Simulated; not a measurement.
GaSb$_{3}$

The calculation's input:

```
crystal:
  lattice:
    - [0.0, 3.648127828, 3.648127828]
    - [3.648127828, 0.0, 3.648127828]
    - [3.648127828, 3.648127828, 0.0]
  atoms:
    - { symbol: Ga, position: [0.0372793955, -0.0372793955, -0.0372793955] }
    - { symbol: Sb, position: [0.245851784, 0.254148216, 0.254148216] }
    - { symbol: Sb, position: [0.7211815958, 0.7788184042, 0.7788184042] }
    - { symbol: Sb, position: [0.5116194513, 0.4883805487, 0.4883805487] }
basis:
  ecutwfc: 420
kpoints:
  mp_grid: { grid: [10, 10, 10] }
hamiltonian:
  xc: pbe
  pseudopotentials: { kind: paw, paw: { folder: soft_1 } }
  dispersion: d3bj
scf:
  occupations: { method: gaussian, width: 0.15 }
output:
  forces: true
  stress: true
  eigenvalues: true
  write_density: true
  write_potential: true
  elf: true
  volumetric_format: npy
```

Run with:

```sh
dft run input.yaml --threads 2 --pin off --max-ram 4096MiB --backend cpu --events-out ev --progress --plain --runs-dir out
```

Below, planes, directions and counts refer to the conventional cell (a = 5.16 Å, b = 5.16 Å, c = 7.30 Å, α = 90.00°, β = 90.00°, γ = 90.00°).

Space group Imm2; a point of a scan over the structure, not its minimum; a cell that goes back to a database of computed crystals (as listed there, or changed since), not necessarily the ambient phase; not relaxed (largest force 0.7 eV/Å); PAW files of the earlier set (soft_1).

Level of theory: DFT PBE+D3(BJ), scalar-relativistic, plane waves, PAW.

Q: What will maps of the valence pseudo-density and electron localisation function show?

A: Sb–Sb (3.00 Å): ρ is about 0.28 e/Å³ halfway; the ELF reaches about 0.50 near the midpoint.
Ga–Sb (3.00 Å): ρ at the midpoint is about 0.22 e/Å³; the ELF is about 0.45 at the midpoint.

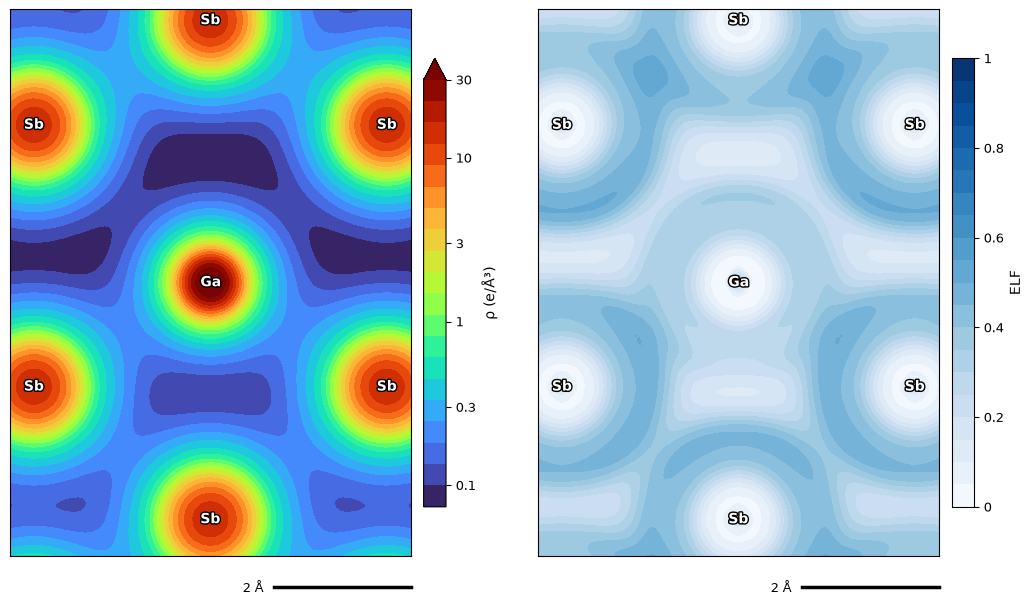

Computed valence pseudo-density and electron localisation function on the (100) plane of the conventional cell, in this order. 

Time and hardware: the PBE+D3(BJ) single point behind this (4 atoms in its input) took 69 s of wall time on 2 threads of Arm Neoverse N1, with a peak memory of 0.63 GiB. The host was shared, and the program was a development build.
